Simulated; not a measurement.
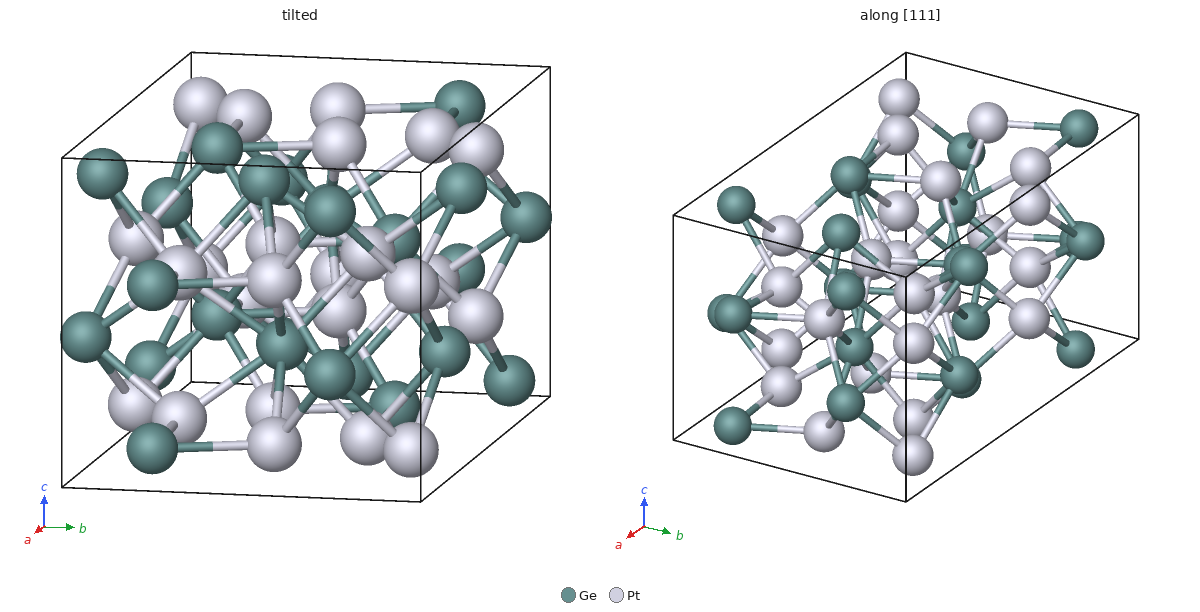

Crystal structure, ball-and-stick style, seen slightly off an axis and along [111]. Thin lines show the conventional unit cell, with boundary atoms drawn in all their periodic places. Cell: a = 12.299 Å, b = 7.585 Å, c = 6.912 Å, α = 90.00°, β = 90.00°, γ = 90.00°.

What is this?

- It has the composition Ge2Pt3.
- Space group Pnma (No. 62), lattice primitive orthorhombic.
- Counting shared atoms by their share gives 16 Ge, 24 Pt, or 40 atoms.
- Around each Pt lie five Ge at about 2.5 to 2.7 Å. Ge takes three kinds of site: 4c with seven Pt at about 2.6 Å; 4c with seven Pt at about 2.5 Å; 8d with eight Pt at about 2.6 to 2.7 Å. Some metal-metal contacts may not be counted.
- The bonds build a three-dimensional framework.

Starting structure: a structure listed in the Materials Project. Earlier steps of the study may have refined or changed the cell and positions. An electronic-structure calculation with the program was run on it.

At this level of theory the cell isn't at rest (compressed, at 5 GPa), so its distances can differ from those at equilibrium, the more so the softer the solid.

The PBE single point behind this (40 atoms in its input) took 64 s of wall time on 8 threads of Arm Neoverse V1, with a peak memory of 9.6 GiB. Launch command: `dft run input.yaml --threads 8 --pin off --max-ram 20480MiB --backend cpu --events-out ev --progress --plain --runs-dir out`. The host was shared, so the time is rough. The program was a development build.
